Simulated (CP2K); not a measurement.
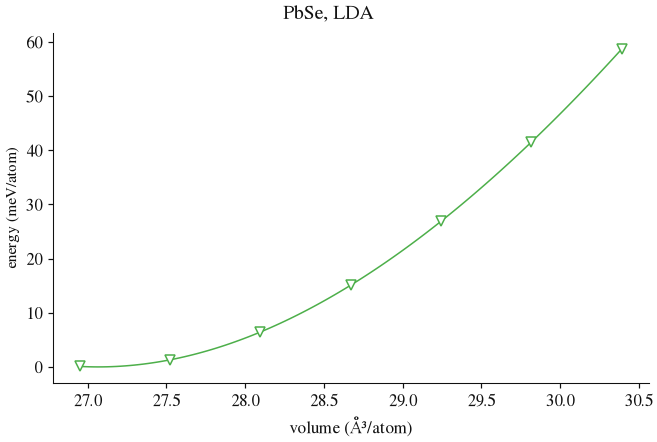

Plotted: energy against volume for PbSe, space group Fm-3m (No. 225).

The given structure:
```
CELL_PARAMETERS angstrom
4.32841 0.00000 0.00000
2.16421 3.74852 0.00000
2.16421 1.24951 3.53413
ATOMIC_POSITIONS crystal
Pb 0.00000 0.00000 0.00000
Se 0.50000 0.50000 0.50000
```

Method: DFT in Gaussian orbitals with a plane-wave density, no spin polarisation; energies at scaled volumes of the given cell, shape and fractions fixed, counted from the fit's minimum, third-order Birch-Murnaghan fit (CP2K 2026.2). Level: LDA.

- k mesh: 8×8×8
- occupations: Fermi–Dirac
- smearing width: 0.05 eV
- potentials: GTH PADE with UZH TZVP basis
- density cutoff: 6123 eV
- program settings: ngrids 4, basis sets Pb TZVP-MOLOPT-PBE-GTH-q4, basis sets Se TZVP-MOLOPT-PBE-GTH-q6, cutoff ry 450 Ry, rel cutoff ry 60 Ry

Tabulate the plotted points.

| volume (Å³/atom) | energy (meV/atom) |
| --- | --- |
| 26.95 | 0.09 |
| 27.52 | 1.31 |
| 28.10 | 6.44 |
| 28.67 | 15.09 |
| 29.24 | 26.90 |
| 29.82 | 41.53 |
| 30.39 | 58.70 |

Keep in mind: spin-orbit coupling left out, heavy elements.

Cost: the LDA equation of state behind this (2 atoms in its input) took 92 s (wall time) on 2 threads of Arm Neoverse V1. The host was shared, so the time is rough.
